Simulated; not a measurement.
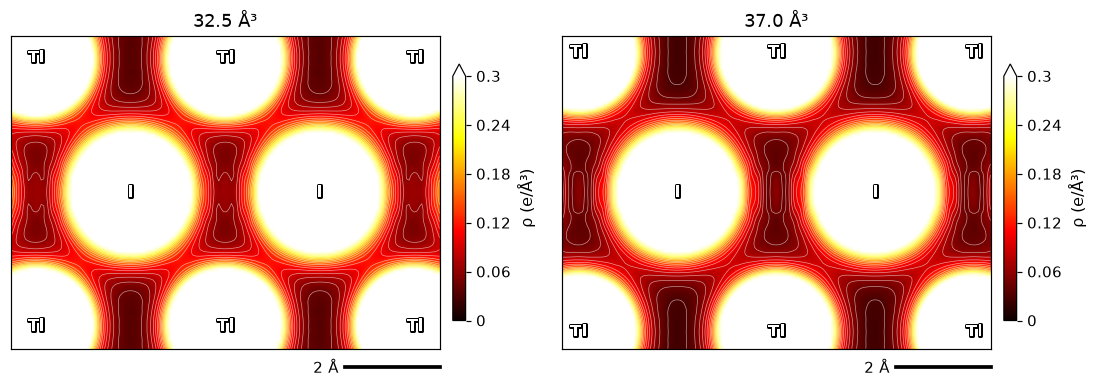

TlI. The valence electron density of cells scaled evenly to different volumes (given per atom above each panel), on the (110) plane of each (indices in the axes of the cell below), at one length scale and on one colour scale.

Computed with DFT PBE+D3(BJ), scalar-relativistic, plane waves, PAW.

The largest cell:

```yaml
crystal:
  lattice:
    - [4.19800, 0.00000, 0.00000]
    - [0.00000, 4.19800, 0.00000]
    - [0.00000, 0.00000, 4.19800]
  atoms:
    - { symbol: Tl, position: [0.00000, 0.00000, 0.00000] }
    - { symbol: I, position: [0.50000, 0.50000, 0.50000] }
```

| volume (Å³/atom) | Tl–I contact in the plane (Å) | ρ at its midpoint (e/Å³) | pressure (GPa) | gap on the mesh (eV) | 
| --- | --- | --- | --- | --- |
| 32.50 | 3.482 | 0.120 | 3.5 | 1.03 | 
| 34.72 | 3.560 | ? | ? | ? | 
| 36.99 | 3.636 | 0.093 | −0.1 | 1.62 | 

### Estimate the missing row, and compare with the calculation.

Over the known rows ln ρ falls by 1.66 per Å of Tl–I distance (the line through the two), which gives 0.105 e/Å³ at 3.560 Å; the calculation gives 0.105 e/Å³. For the pressure, a straight line in volume between the neighbouring rows gives 1.7 GPa; the calculation gives 1.4, lower because pressure rises ever faster on compression. For the gap on the mesh, a straight line in volume between the neighbouring rows gives 1.32 eV; the calculation gives 1.38.

Timing: 3 timed runs behind this (PBE+D3(BJ) single point; inputs of 2 atoms) needed 2.8 to 3.6 s of wall time each, on one thread (processor not recorded). Launch command: `dft run input.yaml --threads 1 --pin off --max-ram 2560MiB --backend cpu --events-out ev --progress --plain --runs-dir out`. The program was a development build.
